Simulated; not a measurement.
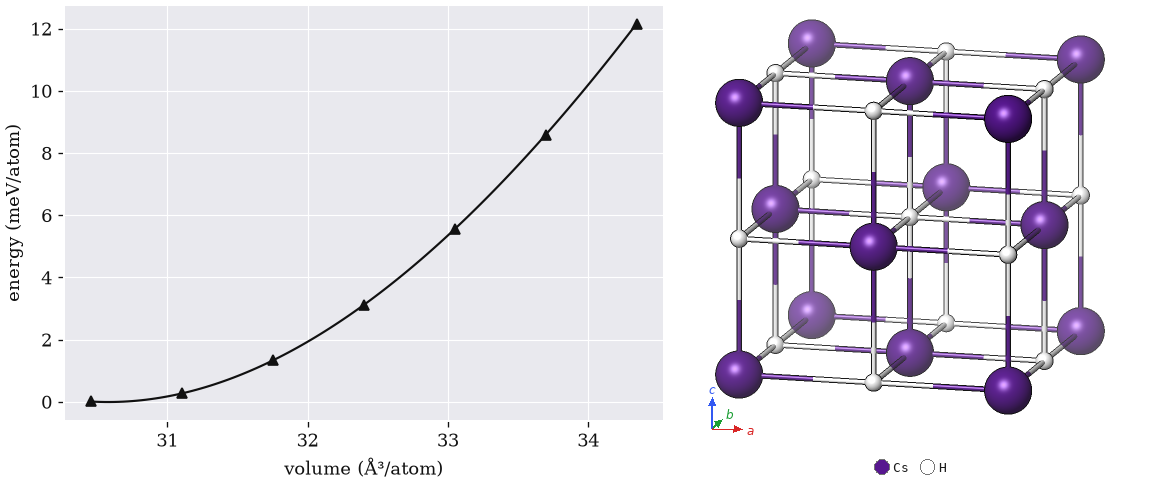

The plot gives the computed energy against volume for CsH, space group Fm-3m (No. 225). The conventional cell is drawn beside the plot.

Structure:
```xyz
2
Lattice="0.0000 3.1880 3.1880 3.1880 0.0000 3.1880 3.1880 3.1880 0.0000" Properties=species:S:1:pos:R:3 pbc="T T T"
Cs    0.0000    0.0000    0.0000
H     3.1880    3.1880    3.1880
```

Method: plane-wave DFT, no spin polarisation; energies at scaled volumes of the given cell, shape and fractions fixed, counted from the fit's minimum, third-order Birch-Murnaghan fit. Level: PBEsol.

- k mesh: 7×7×7
- occupations: Fermi–Dirac
- smearing width: 0.05 eV
- potentials: built-in PAW
- wave cutoff: 420 eV
- density cutoff: 1680 eV

From this curve and the settings, what does the calculation give for the pressure at the same points?

The pressure falls from 0.04 GPa at volume 30.46 Å³/atom to −0.94 GPa at 34.34 Å³/atom.

| volume (Å³/atom) | pressure (GPa) |
| --- | --- |
| 30.46 | 0.04 |
| 31.10 | −0.17 |
| 31.75 | −0.35 |
| 32.40 | −0.52 |
| 33.05 | −0.68 |
| 33.70 | −0.82 |
| 34.34 | −0.94 |

Run time: the PBEsol equation of state behind this (2 atoms in its input) took 5.9 s of wall time on 2 threads of Arm Neoverse V1. The host was shared, so the time is rough. The program was a development build.
